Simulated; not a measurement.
**LaVO3: single-point calculation (part 2 of 2)**

LaVO3 (20 atoms in the cell); DFT PBE+U, scalar-relativistic, plane waves, PAW, Ueff = 3.25 eV on V d, spin-polarised; cutoff 420 eV, 4×4×4 k-mesh, Gaussian smearing of 0.1 eV, collinear spins. The structure derives from an entry of the Crystallography Open Database.

Geometry of the input (Å; fractional positions):
```
5.5581  0.0000  0.0000
0.0000  7.8342  0.0000
0.0000  0.0000  5.5486
La 0.0318  0.2500  0.9954
La 0.4682  0.7500  0.4954
La 0.5318  0.2500  0.5046
La 0.9682  0.7500  0.0046
V  0.5000  0.0000  0.0000
V  0.0000  0.0000  0.5000
V  0.0000  0.5000  0.5000
V  0.5000  0.5000  0.0000
O  0.4876  0.2500  0.0724
O  0.0124  0.7500  0.5724
O  0.9876  0.2500  0.4276
O  0.5124  0.7500  0.9276
O  0.2848  0.0392  0.7168
O  0.2152  0.9608  0.2168
O  0.7848  0.4608  0.7832
O  0.7152  0.5392  0.2832
O  0.7152  0.9608  0.2832
O  0.7848  0.0392  0.7832
O  0.2152  0.5392  0.2168
O  0.2848  0.4608  0.7168
```

The program's output, continued:
```
SCF iter  45: F=—  HF=-43478.996171 eV  |F-HF|=—  |Δ(HF+E_count)|=   1.28e-3  Δρ=2.96e-4 (↑2.96e-4 ↓2.55e-5)  dr2=6.55e-5  dr2_m=4.94e-5  M=8.000 μB ∫|m|=8.314 μB  β_m=0.07  ethr=2.02e-8  ⟨swp⟩=3.8  Hψ=15174  notcnv=0  defer=849
SCF iter  46: F=—  HF=-43478.996644 eV  |F-HF|=—  |Δ(HF+E_count)|=   4.73e-4  Δρ=2.90e-4 (↑2.90e-4 ↓9.72e-5)  dr2=9.67e-5  dr2_m=4.69e-5  M=8.000 μB ∫|m|=8.313 μB  β_m=0.23  ethr=2.02e-8  ⟨swp⟩=3.2  Hψ=13044  notcnv=0  defer=847
SCF iter  47: F=—  HF=-43478.997495 eV  |F-HF|=—  |Δ(HF+E_count)|=   8.52e-4  Δρ=3.88e-4 (↑3.88e-4 ↓2.91e-5)  dr2=1.31e-4  dr2_m=8.42e-5  M=8.000 μB ∫|m|=8.311 μB  β_m=0.78  ethr=2.02e-8  ⟨swp⟩=4.0  Hψ=15252  notcnv=0  defer=849
SCF iter  48: F=—  HF=-43478.997789 eV  |F-HF|=—  |Δ(HF+E_count)|=   2.94e-4  Δρ=1.83e-4 (↑1.83e-4 ↓3.46e-5)  dr2=4.15e-5  dr2_m=1.78e-5  M=8.000 μB ∫|m|=8.312 μB  β_m=0.89  ethr=2.02e-8  ⟨swp⟩=2.9  Hψ=11226  notcnv=0  defer=846
SCF iter  49: F=—  HF=-43478.997956 eV  |F-HF|=—  |Δ(HF+E_count)|=   1.67e-4  Δρ=6.99e-5 (↑6.99e-5 ↓3.61e-5)  dr2=1.78e-5  dr2_m=1.32e-6  M=8.000 μB ∫|m|=8.312 μB  β_m=0.79  ethr=2.02e-8  ⟨swp⟩=3.2  Hψ=12338  notcnv=0  defer=847
SCF iter  50: F=—  HF=-43478.997952 eV  |F-HF|=—  |Δ(HF+E_count)|=   4.07e-6  Δρ=3.70e-5 (↑3.70e-5 ↓1.38e-5)  dr2=3.39e-6  dr2_m=6.55e-7  M=8.000 μB ∫|m|=8.312 μB  β_m=0.81  ethr=1.06e-8  ⟨swp⟩=3.1  Hψ=12360  notcnv=0  defer=847
SCF iter  51: F=—  HF=-43478.997980 eV  |F-HF|=—  |Δ(HF+E_count)|=   2.78e-5  Δρ=3.75e-5 (↑3.75e-5 ↓1.16e-5)  dr2=2.27e-6  dr2_m=7.29e-7  M=8.000 μB ∫|m|=8.312 μB  β_m=0.81  ethr=2.02e-9  ⟨swp⟩=3.5  Hψ=12787  notcnv=0  defer=847
SCF iter  52: F=—  HF=-43478.997984 eV  |F-HF|=—  |Δ(HF+E_count)|=   4.62e-6  Δρ=2.31e-5 (↑2.31e-5 ↓3.07e-6)  dr2=4.93e-7  dr2_m=2.96e-7  M=8.000 μB ∫|m|=8.312 μB  β_m=0.91  ethr=1.35e-9  ⟨swp⟩=3.0  Hψ=11480  notcnv=0  defer=847
SCF iter  53: F=—  HF=-43478.997985 eV  |F-HF|=—  |Δ(HF+E_count)|=   1.11e-6  Δρ=7.99e-6 (↑7.99e-6 ↓1.49e-6)  dr2=9.83e-8  dr2_m=3.29e-8  M=8.000 μB ∫|m|=8.312 μB  β_m=0.95  ethr=5.95e-11  ⟨swp⟩=13.9  Hψ=39570  notcnv=0
SCF iter  54: F=-43478.997986 eV  HF=-43478.997986 eV  |F-HF|=1.83e-9  |Δ(HF+E_count)|=   3.40e-7  Δρ=1.80e-6 (↑1.80e-6 ↓8.72e-7)  dr2=1.29e-8  dr2_m=1.12e-9  M=8.000 μB ∫|m|=8.312 μB  ethr=5.85e-11  ⟨swp⟩=7.0  Hψ=25468  notcnv=0
SCF 1 converged in 54 iterations: F = -43478.997986 eV  dr2 = 1.29e-8
  greatest PAW one-centre occupation: 1.000 electrons in one spin orbital (limit 2), on the V atom at site 7 (counted from 0), in its partial waves of l = 0
```

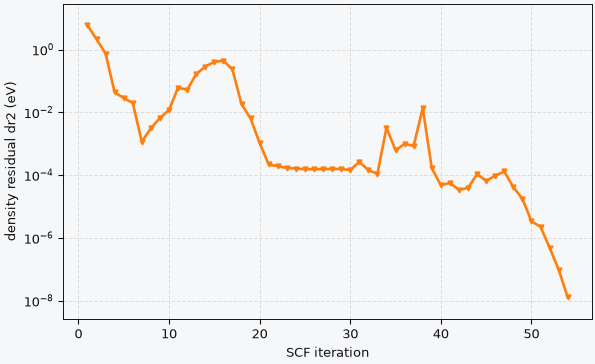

**Figure 1.** Convergence of the self-consistent field: density residual dr2 against the SCF iteration. The residual falls unevenly and jumps up by a factor of two or more 7 times on the way down.

```
SCF converged after 54 iterations
Magnetization: 8.0000 μB (88.0000 up, 80.0000 down)
Absolute magnetization: 8.3302 μB (∫|ρ↑−ρ↓|, with the PAW one-centre terms)
Spin contamination: 0.0420 ħ² per cell (⟨S²⟩ above its minimum at these occupations)
Per-site moments (μB) at R_I (Å): [(0.01623415424162288, 0.9943989445749885), (0.016234154241622365, 0.9943989445749883), (0.016234154241622608, 0.9943989445749885), (0.016234154241622556, 0.9943989445749883), (1.5068061375391364, 0.8243990604733635), (1.5068061375391355, 0.8243990604733634), (1.5068061375391362, 0.8243990604733634), (1.506806137539137, 0.8243990604733635), (0.014821177609472238, 0.8252120958506054), (0.014821177609471731, 0.8252120958506053), (0.014821177609472224, 0.8252120958506054), (0.014821177609471879, 0.8252120958506053), (0.0007486794420435744, 0.8243990604733635), (0.0007486794420434551, 0.8243990604733635), (0.0007486794420433078, 0.8243990604733634), (0.0007486794420435179, 0.8243990604733635), (0.0007486794420435553, 0.8243990604733635), (0.0007486794420433221, 0.8243990604733634), (0.0007486794420432568, 0.8243990604733635), (0.0007486794420433545, 0.8243990604733635)]
Free energy (F): -43478.997986 eV
Harris-Foulkes:  -43478.997986 eV  (|F-HF|=1.83e-9)
Internal energy: -43478.997986 eV  (E = F + TS)
E sigma→0 (E₀):  -43478.997986 eV
Fermi energy:    14.152013 eV
--- Per-component energies (eV) ---
  E_band       = -540.434670
  E_kinetic    = 4225.336089
  E_local      = -9309.947763  (includes V_loc(G=0)·N_el)
  E_nonlocal   = 780.680376
  E_hartree    = 3818.601274
  E_xc         = -1973.016882
  E_vxc        = -2392.754967  (∫ρ·V_xc dr)
  E_hubbard    = 7.357444  (on-site DFT+U / exact-exchange correction)
  E_vhub       = -6.690670  (the Hubbard potential's part of the band-sum identity)
  E_paw        = -28017.068510  (= ΣΔE_a)
  E_vpaw       = -1474.294780  (= ΣTr[D̂ρ^β])
  E_aug_tail   = 0.030526  (compensation charges beyond the density's cutoff)
  E_ewald      = -13010.970539
  E_smearing   = -0.000000  (= −TS)
  E_closure    = -0.000000  (closes the sum)
  Σ components = -43478.997986   (vs F -43478.997986, Δ=0.00e0)
--- Forces (eV/Å), atoms counted from 1 ---
  atom   1  La     0.04804258     0.00000000     0.10918084
  atom   2  La    -0.04804258    -0.00000000     0.10918084
  atom   3  La     0.04804258    -0.00000000    -0.10918084
  atom   4  La    -0.04804258     0.00000000    -0.10918084
  atom   5  V      0.00000000     0.00000000     0.00000000
  atom   6  V      0.00000000    -0.00000000    -0.00000000
  atom   7  V     -0.00000000    -0.00000000     0.00000000
  atom   8  V      0.00000000    -0.00000000     0.00000000
  atom   9  O     -0.11049992     0.00000000     0.17208958
  atom  10  O      0.11049992     0.00000000     0.17208958
  atom  11  O     -0.11049992     0.00000000    -0.17208958
  atom  12  O      0.11049992    -0.00000000    -0.17208958
  atom  13  O      0.08604250     0.17966588    -0.02339084
  atom  14  O     -0.08604250    -0.17966588    -0.02339084
  atom  15  O      0.08604250    -0.17966588     0.02339084
  atom  16  O     -0.08604250     0.17966588     0.02339084
  atom  17  O     -0.08604250    -0.17966588     0.02339084
  atom  18  O      0.08604250     0.17966588     0.02339084
  atom  19  O     -0.08604250     0.17966588    -0.02339084
  atom  20  O      0.08604250    -0.17966588    -0.02339084
  max |Σ_I F_I| component: 8.33e-17 eV/Å
--- Stress (GPa, compression-positive) ---
        3.440777       0.000000       0.000000
        0.000000       7.689424       0.000000
        0.000000       0.000000       5.602913
  P = ⅓ Tr σ = 5.5777 GPa (55.777 kbar)
--- Band table (eV; the first three rows and the last of 54) ---
  k-point 0 ↑: bands = ["-51.8265", "-51.8257", "-51.8255", "-51.8251", "-25.8994", "-25.8891", "-25.8844", "-25.8742", "-25.6512", "-25.6480", "-25.6341", "-25.6297", "-25.5511", "-25.5458", "-25.5374", "-25.5321", "-18.5173", "-18.4503", "-18.3971", "-18.3442", "-6.1439", "-5.4940", "-5.4934", "-5.3183", "-5.2282", "-5.1144", "-4.8004", "-4.7993", "-4.7743", "-4.7497", "-4.5541", "-4.5250", "-2.3611", "-2.2808", "-2.2108", "-2.2044", "-1.9929", "-1.9220", "-1.9014", "-1.8202", "-1.7914", "-1.4146", "-1.1202", "-1.1138", "6.9018", "6.9240", "7.2643", "7.6098", "7.9956", "8.1502", "8.2313", "8.2683", "8.2814", "8.3960", "8.4440", "8.4843", "8.5307", "8.5377", "8.8080", "8.9636", "8.9882", "9.1196", "9.1871", "9.3757", "9.4775", "9.6702", "9.9972", "10.2192", "10.2703", "10.3039", "10.5284", "10.5339", "10.6202", "10.6648", "10.8121", "10.8521", "11.0711", "11.2707", "11.3426", "11.3909", "11.4335", "11.7667", "12.0291", "12.0384", "12.8755", "13.1470", "13.1859", "13.4660", "14.9931", "15.0108", "15.0240", "15.1034", "16.0562", "16.0728", "16.1353", "16.1737", "16.2232", "16.2269", "16.2861", "16.2891", "16.3665", "16.3691", "16.4059", "16.4105", "16.4229", "16.4562", "16.4831", "16.4908"]
  k-point 1 ↑: bands = ["-51.8263", "-51.8256", "-51.8256", "-51.8252", "-25.8973", "-25.8869", "-25.8866", "-25.8764", "-25.6484", "-25.6452", "-25.6363", "-25.6322", "-25.5506", "-25.5468", "-25.5368", "-25.5331", "-18.4976", "-18.4357", "-18.4104", "-18.3584", "-5.9957", "-5.7554", "-5.6800", "-5.2935", "-5.1266", "-5.0657", "-4.9922", "-4.9023", "-4.6730", "-4.6516", "-4.6226", "-4.5648", "-2.2972", "-2.2857", "-2.1734", "-2.0468", "-2.0291", "-1.8196", "-1.7633", "-1.6942", "-1.6608", "-1.3682", "-1.2067", "-1.1329", "7.0558", "7.2283", "7.4018", "7.4839", "8.0151", "8.1109", "8.2306", "8.2530", "8.2757", "8.3284", "8.3566", "8.3713", "8.4922", "8.5074", "8.7130", "8.7327", "8.7639", "8.9517", "8.9595", "9.2763", "9.6134", "9.6234", "9.8239", "9.9590", "10.1237", "10.2638", "10.3323", "10.4955", "10.5796", "10.6425", "10.7089", "10.8153", "10.9897", "11.0543", "11.1691", "11.2122", "11.7223", "12.1620", "12.2701", "12.3990", "12.8133", "13.1060", "13.1838", "13.3383", "14.9372", "14.9472", "15.0677", "15.0769", "16.0924", "16.1835", "16.2393", "16.2509", "16.3005", "16.3260", "16.3390", "16.3397", "16.3807", "16.4082", "16.4100", "16.4467", "16.4531", "16.4535", "16.4879", "16.5021"]
  k-point 2 ↑: bands = ["-51.8260", "-51.8260", "-51.8255", "-51.8255", "-25.8920", "-25.8920", "-25.8817", "-25.8817", "-25.6422", "-25.6422", "-25.6385", "-25.6385", "-25.5490", "-25.5490", "-25.5352", "-25.5352", "-18.4536", "-18.4536", "-18.3940", "-18.3940", "-5.8616", "-5.8616", "-5.6040", "-5.6040", "-5.1860", "-5.1860", "-4.9222", "-4.9222", "-4.6429", "-4.6429", "-4.5957", "-4.5957", "-2.2170", "-2.2170", "-2.1703", "-2.1703", "-1.8581", "-1.8581", "-1.4863", "-1.4863", "-1.4618", "-1.4618", "-1.2230", "-1.2230", "7.2858", "7.2858", "7.6004", "7.6004", "7.8333", "7.8333", "8.1126", "8.1126", "8.2980", "8.2980", "8.3830", "8.3830", "8.5017", "8.5017", "8.7082", "8.7082", "8.8543", "8.8543", "8.9581", "8.9581", "9.2316", "9.2316", "9.8783", "9.8783", "10.1068", "10.1068", "10.4657", "10.4657", "10.4996", "10.4996", "10.5351", "10.5351", "10.9259", "10.9259", "11.1346", "11.1346", "12.2919", "12.2919", "12.5658", "12.5658", "12.8521", "12.8521", "13.2113", "13.2113", "14.8511", "14.8511", "15.0653", "15.0653", "16.1645", "16.1645", "16.2758", "16.2758", "16.3211", "16.3211", "16.3827", "16.3827", "16.4270", "16.4270", "16.4310", "16.4310", "16.4677", "16.4677", "16.5049", "16.5049"]
  k-point 26 ↓: bands = ["-49.9788", "-49.9788", "-49.9788", "-49.9788", "-24.5057", "-24.5057", "-24.5057", "-24.5057", "-23.7075", "-23.7075", "-23.7075", "-23.7075", "-23.4105", "-23.4105", "-23.4105", "-23.4105", "-18.4038", "-18.4038", "-18.4038", "-18.4038", "-5.8619", "-5.8619", "-5.8619", "-5.8619", "-5.0019", "-5.0019", "-5.0019", "-5.0019", "-4.5239", "-4.5239", "-4.5239", "-4.5239", "-1.9960", "-1.9960", "-1.9960", "-1.9960", "-1.7378", "-1.7378", "-1.7378", "-1.7378", "-1.1558", "-1.1558", "-1.1558", "-1.1558", "7.6931", "7.6931", "7.6931", "7.6931", "8.2262", "8.2262", "8.2262", "8.2262", "8.5704", "8.5704", "8.5704", "8.5704", "8.8884", "8.8884", "8.8884", "8.8884", "9.4654", "9.4654", "9.4654", "9.4654", "9.6315", "9.6315", "9.6315", "9.6315", "10.3794", "10.3794", "10.3794", "10.3794", "10.5119", "10.5119", "10.5119", "10.5119", "11.1025", "11.1025", "11.1025", "11.1025", "15.8576", "15.8576", "15.8576", "15.8576", "16.2461", "16.2461", "16.2461", "16.2461", "16.3582", "16.3582", "16.3582", "16.3582", "16.4512", "16.4512", "16.4512", "16.4512", "16.5232", "16.5232", "16.5232", "16.5232", "16.5824", "16.5824", "16.5824", "16.5824", "16.6436", "16.6436", "16.6436", "16.6436"]
Occupation matrices written to [file]
--- Löwdin populations: 20 sites ---
  site symbol       q [e]    m [muB]
     0     La     10.1306     0.0472
     1     La     10.1306     0.0472
     2     La     10.1306     0.0472
     3     La     10.1306     0.0472
     4      V     11.6507     1.9312
     5      V     11.6507     1.9312
     6      V     11.6507     1.9312
     7      V     11.6507     1.9312
     8      O      6.6937     0.0150
     9      O      6.6937     0.0150
    10      O      6.6937     0.0150
    11      O      6.6937     0.0150
    12      O      6.6962    -0.0028
    13      O      6.6962    -0.0028
    14      O      6.6962    -0.0028
    15      O      6.6962    -0.0028
    16      O      6.6962    -0.0028
    17      O      6.6962    -0.0028
    18      O      6.6962    -0.0028
    19      O      6.6962    -0.0028
  spilling = 0.003159 (of n_electrons = 168.000000)
```

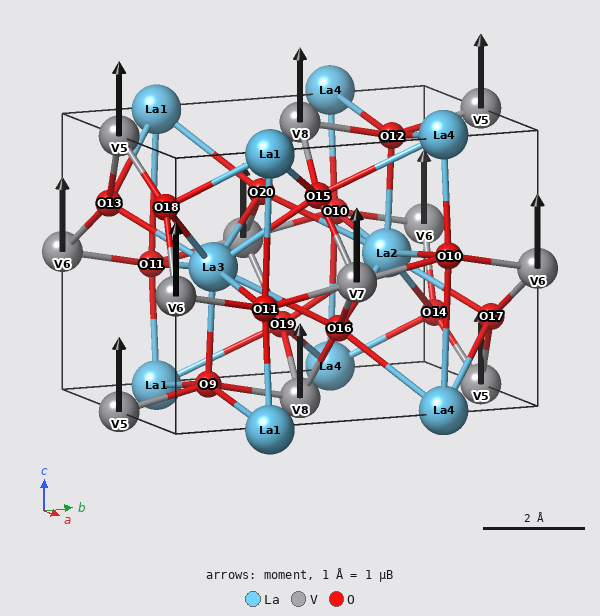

**Figure 2.** Magnetic moments of the sites as black arrows (ball-and-stick view of the cell of the calculation, seen slightly off an axis; atoms are numbered from 1 in the order of the input); small moments hardly show. The run is collinear, so the axis drawn is arbitrary. Site moments: all 4 V atoms (1.51 μB). They are counted near the atoms and needn't add up to the moment of the cell.

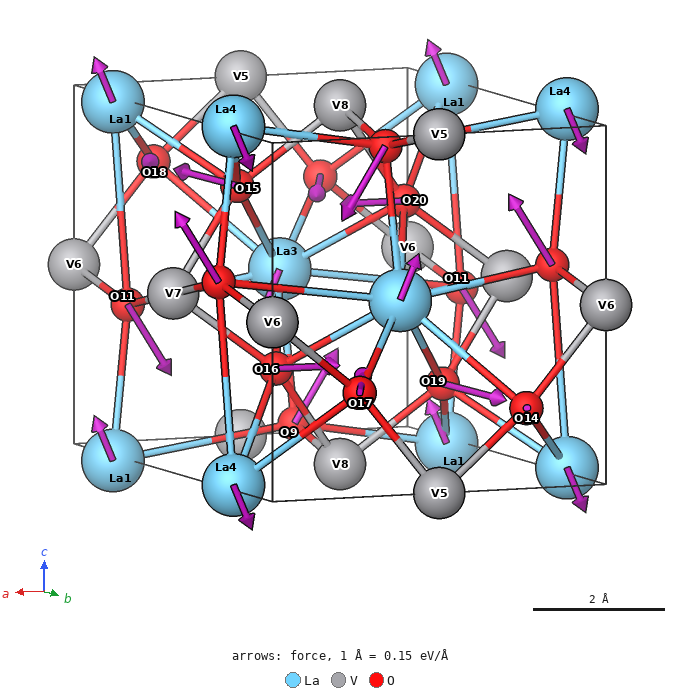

**Figure 3.** Forces on the atoms as pink arrows (ball-and-stick view of the cell of the calculation, seen at an oblique angle; atoms are numbered from 1 in the order of the input). The largest act on all 12 O atoms (0.20 eV/Å); all 4 La atoms (0.12 eV/Å). The geometry is not a stationary point of this energy.

The PBE+U single point behind this (20 atoms in its input) needed 3.8 min of wall time on 4 threads of Intel Xeon at 2.7 GHz, with a peak memory of 2 GiB. Launch command: `dft run input.yaml --threads 4 --pin off --max-ram 10240MiB --backend cpu --events-out ev --progress --plain --runs-dir out`. The host was shared, and the program was a development build.
